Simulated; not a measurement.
Consider HfB.

Input

```
crystal:
  lattice:
    - [0.0, 2.34465, 2.31]
    - [2.34465, 0.0, 2.31]
    - [2.34465, 2.34465, 0.0]
  atoms:
    - { symbol: Hf, position: [0.5, 0.5, 0.5] }
    - { symbol: B, position: [0.0, 0.0, 0.0] }
basis:
  ecutwfc: 420
kpoints:
  mp_grid: { grid: [18, 18, 18] }
hamiltonian:
  xc: pbe
scf:
  occupations: { method: gaussian, width: 0.15 }
output:
  forces: true
  stress: true
  eigenvalues: true
  write_density: true
  write_potential: true
  elf: true
  volumetric_format: npy
```

Command:

```sh
dft run input.yaml --threads 1 --pin off --max-ram 2560MiB --backend cpu --events-out ev --progress --plain --runs-dir out
```

Below, planes, directions and counts refer to the conventional cell (a = 3.32 Å, b = 3.32 Å, c = 4.62 Å, α = 90.00°, β = 90.00°, γ = 90.00°).

Space group I4/mmm; changed on purpose from its base cell (strain +0.015 along x and y, +0.000 along z, atoms carried along); computed pressure about 22 GPa in this cell; computed without spin polarisation.

All numbers below come from DFT PBE, scalar-relativistic, plane waves, PAW.

What will maps of the valence pseudo-density and electron localisation function show?

Hf–B (2.31 Å): ρ at the midpoint is about 0.51 e/Å³; the ELF peaks at about 0.70 in the valence shell of B, 0.8 Å from its nucleus, and is about 0.25 at the midpoint.

Metal or insulator at this level of theory?

It has no gap at the Fermi level in this calculation.

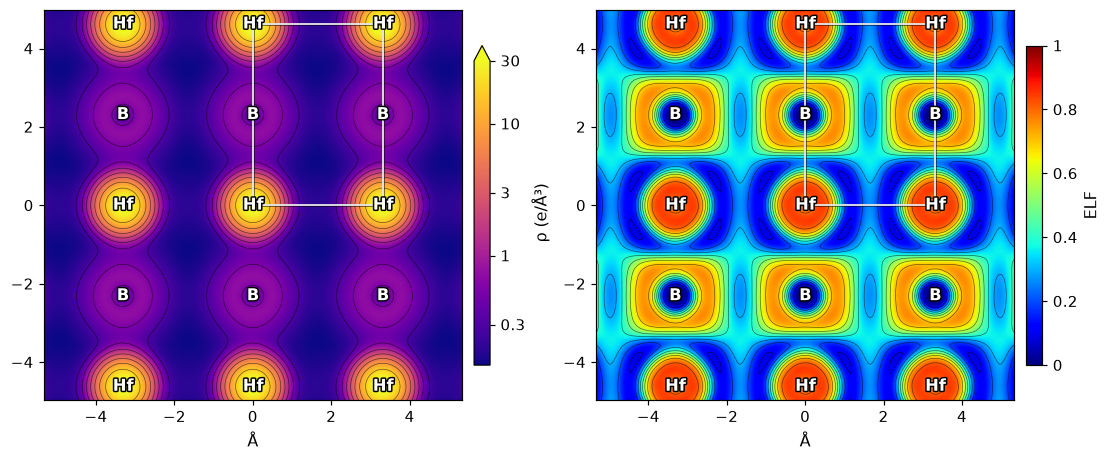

Computed valence pseudo-density and electron localisation function on the (100) plane of the conventional cell, in this order. 

The density is the valence pseudo-density of a PAW calculation; it isn't the true density close to the nuclei.

Timing: the PBE single point behind this (2 atoms in its input) took 33 s (wall time) on one thread of Arm Neoverse N1, with a peak memory of 0.45 GiB. The host was shared, so the time is rough. The program was a development build.
